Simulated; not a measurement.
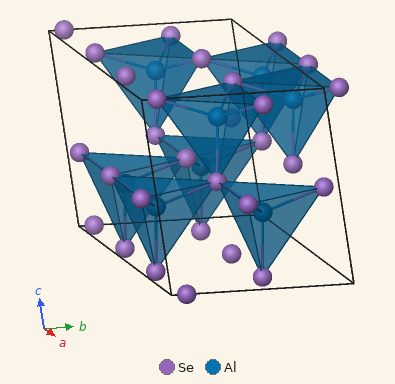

The crystal in a polyhedral representation, seen slightly off an axis. The conventional unit cell is drawn as a box. Some atoms of the next cells are drawn as well. Cell: a = 11.69 Å, b = 6.74 Å, c = 7.33 Å, α = 90.00°, β = 121.10°, γ = 90.00°.

The picture shows a structure as deposited in the Crystallography Open Database, scaled to 100.3 % of the listed volume; the geometry isn't optimised. It was run through an electronic-structure code as a DFT input.

**Caption:**

Its composition is Al2Se3. The symmetry is that of Cc (No. 9), on a base-centred monoclinic lattice. The cell holds 20 atoms (8 Al, 12 Se), Z = 4. The polyhedra are AlSe4 tetrahedra; they share corners. Each Al atom is coordinated by four Se in a tetrahedral arrangement at about 2.4 Å. Se takes three kinds of site: 4a with three Al in a trigonal pyramidal arrangement at about 2.4 Å; 4a with two Al in a bent arrangement at about 2.4 Å; 4a with three Al in a trigonal pyramidal arrangement at about 2.4 Å. The bonds build a three-dimensional framework.

Computed with an electronic-structure code, DFT, PAW plane waves, PBE. Settings: plane-wave cutoff 420 eV, k-points about 0.25 Å⁻¹ apart, Fermi-Dirac smearing of 0.014 eV, no spin polarisation.

**What is the electronic character?**

A semiconductor at this level, with a gap of 1.53 eV on the k-mesh.

**What net charge does each kind of atom have (Bader)?**

Al +2.15 e; Se -1.48 to -1.34 e.

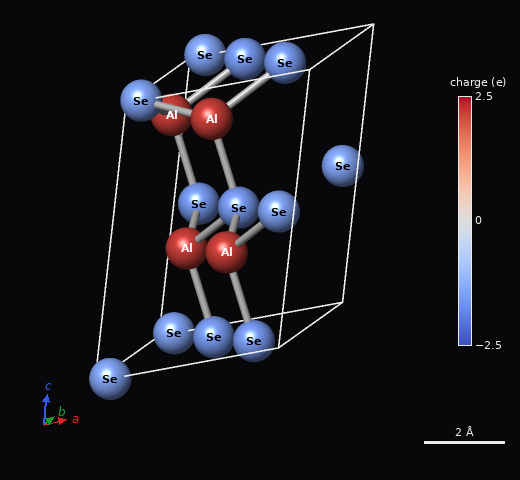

The atoms coloured by those charges. The run's cell of 10 atoms is drawn, so axes and origin can differ from the first picture.

**Are forces and stress small enough to call this relaxed?**

No. The largest force is 1.60 eV/Å, on Al. The pressure is 3.9 GPa, so the cell would expand. The stress isn't hydrostatic: its largest component is 6.0 GPa in size.

Time and hardware: the run behind this (10 atoms in its input) needed 3.8 min of wall time on one thread (processor not recorded). The program was a development build.
